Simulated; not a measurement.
This input was run:

```yaml
crystal:
  lattice:
    - [2.0853537864, 1.2039795699, 6.9123453563]
    - [-2.0853537864, 1.2039795699, 6.9123453563]
    - [0.0, -2.4079591399, 6.9123453563]
  atoms:
    - { symbol: Gd, position: [0.0, 0.0, 0.0], spin: 7.0 }
    - { symbol: Se, position: [0.25546619, 0.25546619, 0.25546619] }
    - { symbol: Se, position: [0.74453381, 0.74453381, 0.74453381] }
    - { symbol: Na, position: [0.5, 0.5, 0.5] }
hamiltonian:
  xc: pbesol
  pseudopotentials: { kind: paw }
magnetization:
  spin_polarized: true
kpoints:
  mp_grid: { grid: [8, 8, 8] }
  band_path:
    path:
      - [[0.0, 0.0, 0.0], [0.5, 0.0, 0.0], [0.5, 0.1868920201, -0.1868920201]]
      - [[0.8131079799, 0.5, 0.1868920201], [0.5, 0.5, 0.5], [0.0, 0.0, 0.0], [0.34344601, 0.0, -0.34344601]]
      - [[0.65655399, 0.34344601, 0.0], [0.5, 0.5, 0.0], [0.65655399, 0.65655399, 0.1868920201], [0.5, 0.5, 0.5]]
      - [[0.5, 0.0, 0.0], [0.8131079799, 0.34344601, 0.34344601]]
    npoints: 14
scf:
  occupations: { method: fermi_dirac, width: 0.05 }
  n_extra_bands: 10
output:
  forces: true
  stress: true
  eigenvalues: true
  fatbands: false
  write_density: true
  write_potential: true
  elf: true
  volumetric_format: npy
```

System: NaGdSe$_{2}$, space group R-3m (No. 166), 4 atoms in the primitive cell.

Level of theory: PBEsol, built-in PAW, collinear spin, ferromagnetic start, no spin-orbit coupling, 8×8×8 k mesh, 420 eV cutoff, Fermi-Dirac smearing of 0.05 eV.

What does the calculation give for the electronic structure? The path is Γ–L–B1|B–Z–Γ–X|Q–F–P1–Z|L–P.

A semiconductor. The gap along this path is 1.27 eV and indirect, from the valence-band top at Γ to the conduction-band bottom at Z; the smallest direct gap within one spin is 1.66 eV, at Γ. The top filled level has spin up and the bottom empty one spin down. The two spin channels differ: the cell has a net moment of 7.0 μB, with spin up in the majority.

The run ends ferromagnetic, with 7.00 μB a cell. Spin-orbit coupling is left out, which matters for Gd and Se. The magnetic state is the one that this start led to; another may lie lower. The PAW data sets were made with another functional. Semilocal functionals put the empty 4f levels of Gd too low. LDA, GGA and most meta-GGA functionals understate gaps. The cell comes from a database of computed structures, and whether it is the stable form of this composition wasn't checked. In reduced coordinates of the cell that was run, L is (0.5, 0, 0), B1 is (0.5, 0.187, −0.187), B is (0.813, 0.5, 0.187), Z is (0.5, 0.5, 0.5), X is (0.343, 0, −0.343), Q is (0.657, 0.343, 0), F is (0.5, 0.5, 0), P1 is (0.657, 0.657, 0.187) and P is (0.813, 0.343, 0.343).

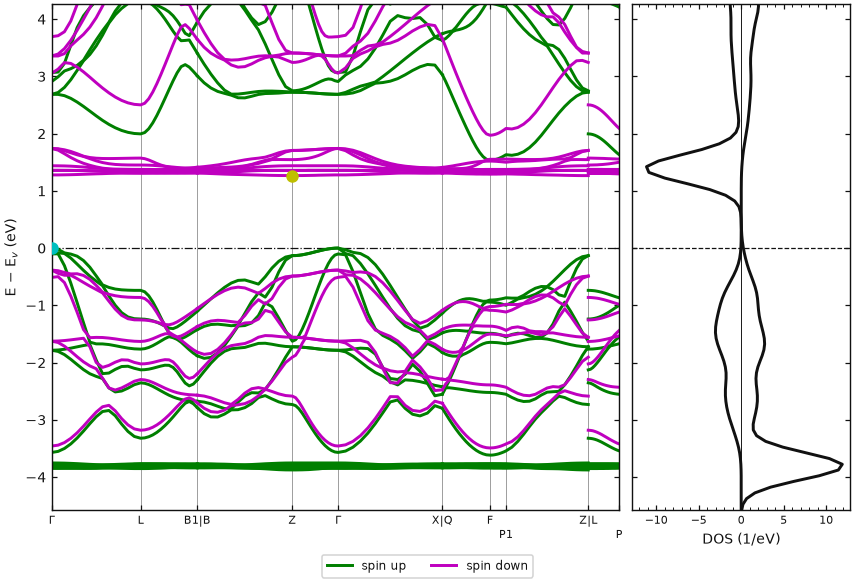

Band structure and density of states. Energies are counted from the top of the valence band. Spin-down states are drawn negative. The DOS curve is built from the levels of the k mesh with Gaussians 0.55 eV wide, which also blur the band edges; ripples of that width can come from the mesh.

Cost: the PBEsol band structure behind this (4 atoms in its input) took 82 s on 2 threads of Intel Xeon at 2.5 GHz (Skylake/Cascade Lake), with a peak memory of 0.75 GiB. The command was `dft run input.yaml --threads 2 --pin off --max-ram 5632MiB --backend cpu --events-out ev --progress --plain --runs-dir out`. The host was shared with other jobs. The program was a development build.
